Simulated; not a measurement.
This input was run:

```
crystal:
  lattice:
    - [3.9950198153, 0.0, 0.0]
    - [-1.9975099076, 3.4597886487, 0.0]
    - [0.0, 0.0, 7.74024885]
  atoms:
    - { symbol: Li, position: [0.6666666667, 0.3333333333, 0.5852747364] }
    - { symbol: Li, position: [0.3333333333, 0.6666666667, 0.0852747364] }
    - { symbol: Li, position: [0.6666666667, 0.3333333333, 0.9147252636] }
    - { symbol: Li, position: [0.3333333333, 0.6666666667, 0.4147252636] }
    - { symbol: Cu, position: [0.0, 0.0, 0.25] }
    - { symbol: Cu, position: [0.0, 0.0, 0.75] }
    - { symbol: P, position: [0.6666666667, 0.3333333333, 0.25] }
    - { symbol: P, position: [0.3333333333, 0.6666666667, 0.75] }
kpoints:
  mp_grid: { grid: [12, 12, 4] }
  band_path:
    path:
      - [[0.0, 0.0, 0.0], [0.5, -2.510966031517e-17, 0.0], [0.3333333333333, 0.3333333333333, 0.0], [0.0, 0.0, 0.0], [0.0, 0.0, 0.5], [0.5, -2.510966031517e-17, 0.5], [0.3333333333333, 0.3333333333333, 0.5], [0.0, 0.0, 0.5]]
      - [[0.5, -2.510966031517e-17, 0.5], [0.5, -2.510966031517e-17, 0.0]]
      - [[0.3333333333333, 0.3333333333333, 0.5], [0.3333333333333, 0.3333333333333, 0.0]]
    npoints: 10
hamiltonian:
  xc: pbe
scf:
  occupations: { method: fermi_dirac, width: 0.02 }
  n_extra_bands: 6
output:
  forces: true
  stress: true
  eigenvalues: true
  write_density: true
  write_potential: true
  elf: true
  volumetric_format: npy
```

System: Li2CuP, space group P6_3/mmc (No. 194), 8 atoms in the cell, relaxed with r2SCAN.

Method: PBE, built-in PAW set, no spin polarisation, no spin-orbit coupling, 12×12×4 k mesh, 420 eV cutoff, Fermi-Dirac smearing of 0.02 eV.

What does the calculation give for the electronic structure? The path is Γ–M–K–Γ–A–L–H–A|L–M|H–K.

A metal: 5 bands cross the Fermi level along this path. Bands cross the Fermi level on Γ–M, M–K, K–Γ, A–L, H–A and H–K, and not on Γ–A, L–H and L–M. At H the nearest levels lie 1.57 eV below and 1.08 eV above the Fermi level.

Bands are joined in order of energy, so crossings between the computed points show as kinks or gaps.

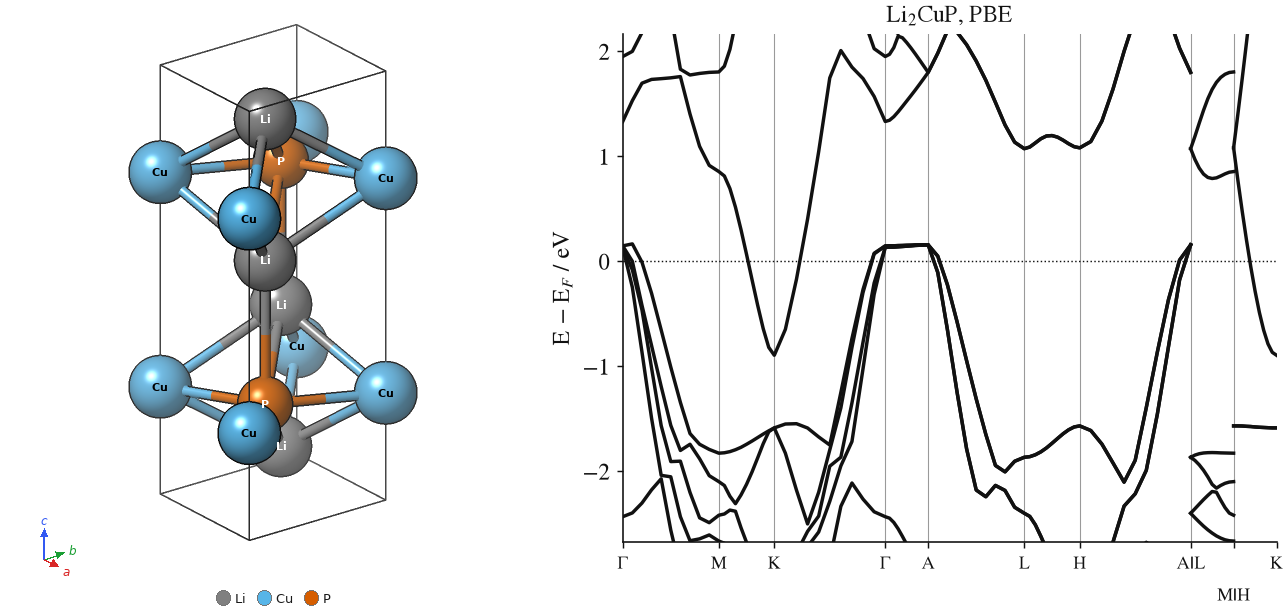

Band structure, beside the structure. Energies are counted from the Fermi level.

Timing: the PBE band structure behind this (8 atoms in its input) took 12 s of wall time on 2 threads of AMD EPYC 7R13 (Zen 3). Command: `dft run input.yaml --threads 2 --pin off --max-ram 29491MiB --backend cpu --events-out ev --progress --plain --runs-dir out`. The host was shared, and the program was a development build.
